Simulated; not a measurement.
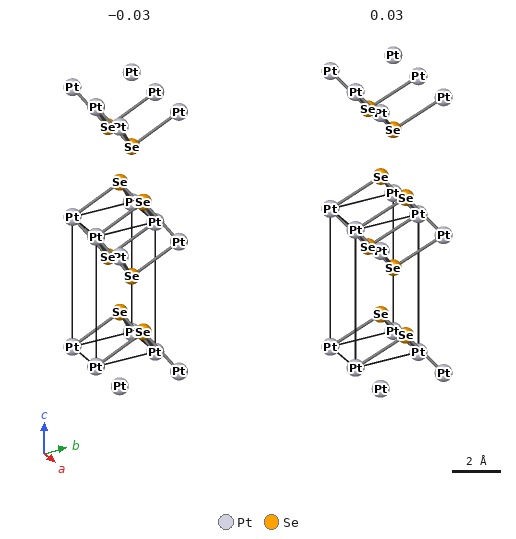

Solid PtSe2 (set up in P-3m1), under equal strain along all axes (cell held, atoms relaxed), with energies (extrapolated to zero smearing) counted from the relaxed crystal, which is the row at zero. The picture shows the first and the last member. Style: ball-and-stick. Shown: the cell of the calculation, repeated 2 × 1 × 2 with one cell outlined, slightly off an axis.

Computed with an electronic-structure code: DFT r2SCAN, scalar-relativistic, plane waves, PAW. (plane-wave cutoff 500 eV; k-point mesh 12 × 12 × 6; occupations gaussian; smearing width 0.02 eV; no spin polarisation; atoms relaxed in a fixed cell; force threshold 0.008 eV/Å)

```json
{"strain": "−0.03", "energy (meV/atom)": "32.32", "a (Å)": "3.606", "c (Å)": "5.647", "band gap (eV)": "0.41"}
{"strain": "−0.02", "energy (meV/atom)": "13.90", "a (Å)": "3.643", "c (Å)": "5.705", "band gap (eV)": "0.47"}
{"strain": "−0.01", "energy (meV/atom)": "3.37", "a (Å)": "3.680", "c (Å)": "5.764", "band gap (eV)": "0.51"}
{"strain": "0.0", "energy (meV/atom)": "0.00", "a (Å)": "3.717", "c (Å)": "5.822", "band gap (eV)": "0.54"}
{"strain": "0.01", "energy (meV/atom)": "3.13", "a (Å)": "3.755", "c (Å)": "5.880", "band gap (eV)": "0.56"}
{"strain": "0.02", "energy (meV/atom)": "?", "a (Å)": "?", "c (Å)": "?", "band gap (eV)": "?"}
{"strain": "0.03", "energy (meV/atom)": "26.64", "a (Å)": "3.829", "c (Å)": "5.997", "band gap (eV)": "0.57"}
```

Estimate the missing row from the others, and compare with the calculation.

Answer. A parabola through three neighbouring rows (0.0, 0.01, 0.03) gives, with Lagrange weights, (−0.3333)(0.00) + (1.0000)(3.13) + (0.3333)(26.64) = 12.01 meV/atom. The calculation gives 12.18 meV/atom (a = 3.792 Å, c = 5.938 Å). The estimate is 0.17 meV/atom too low. For the gap a parabola through the rows 0.0, 0.01, 0.03 gives 0.57 eV, and the calculation 0.57 eV (semilocal gaps, lower than measured ones as a rule). From the first member to the last: Pt–Se 2.489 → 2.543 Å.

The whole series:

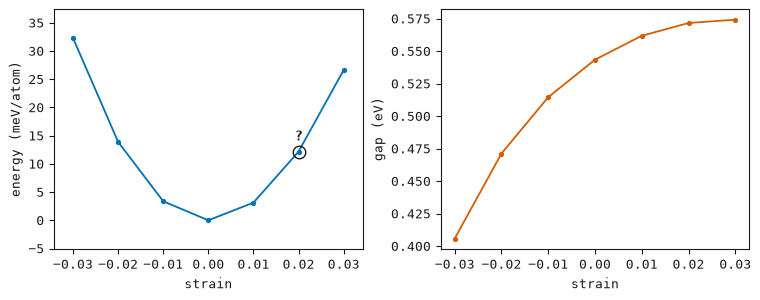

Whether another phase lies lower wasn't checked.

Limits of the set-up: without a dispersion correction the spacing of layers or molecules that only dispersion holds together is unreliable.

Wall time of the runs with 3 atoms in the input, where recorded: r2SCAN single point, 26 s; r2SCAN relaxation (6 runs), 99 s to 2.1 min each. They ran on one thread of Arm Neoverse V2. Launch command: `dft run input.yaml --threads 1 --pin off --max-ram 2560MiB --backend cpu --events-out ev --progress --plain --runs-dir out`. The times give a sense of scale, and aren't a controlled comparison. The hosts were shared with other jobs. The program was a development build.
